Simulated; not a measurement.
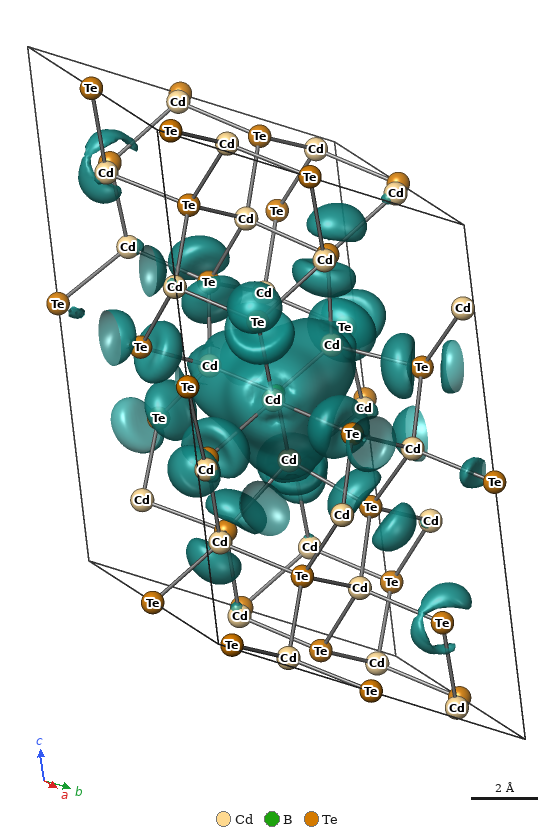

Figure. B on a tellurium site in CdTe (48-site supercell, relaxed). Density of the Kohn–Sham states between +0.10 and +0.26 eV from the Fermi level (set midway between the highest filled and lowest empty level), scaled to one electron: teal surface at 0.002 1/Å³, in the supercell (defect at the centre) seen slightly off an axis.

Host space group P6_3mc; k mesh 1×1×1 (Γ alone, too coarse to place levels well against the band edges), Gaussian smearing of 0.05 eV; spin-polarised. The host cell comes from a database of computed structures, not from a measurement. The defect started at one place with small seeded moments; other sites and spin states weren't tried.

Computed with an electronic-structure code, DFT PBE, scalar-relativistic, plane waves, PAW.

Core electrons are frozen (PAW), so the fields are smoothed inside the atomic spheres.

Q: Describe this state.

A: The summed density of these states is spread over much of the cell: about 45 % lies on the five atoms within 2.4 Å of the site, out of 48. The largest shares are on the B atom at the site (20 %) and four Cd atoms 2.3 Å from the site (25 % together).
Shares are sums over atomic cells sized by the Bader volumes.
Projected on a minimal set of atomic orbitals, a measure other than the cells, its character is Te 5p (55 %), B 2p (35 %) and Cd 5s (10 %).
The window holds 3 spin-orbitals, empty, all of one spin.
The perfect supercell's gap on this k mesh is 0.7 eV (semilocal functionals narrow gaps, and a coarse mesh can miss the band edges).

Run times: 67 s (state densities), 20 s (perfect supercell) and 100 s (neutral defect), on 8 threads of Arm Neoverse V1 (shared host).
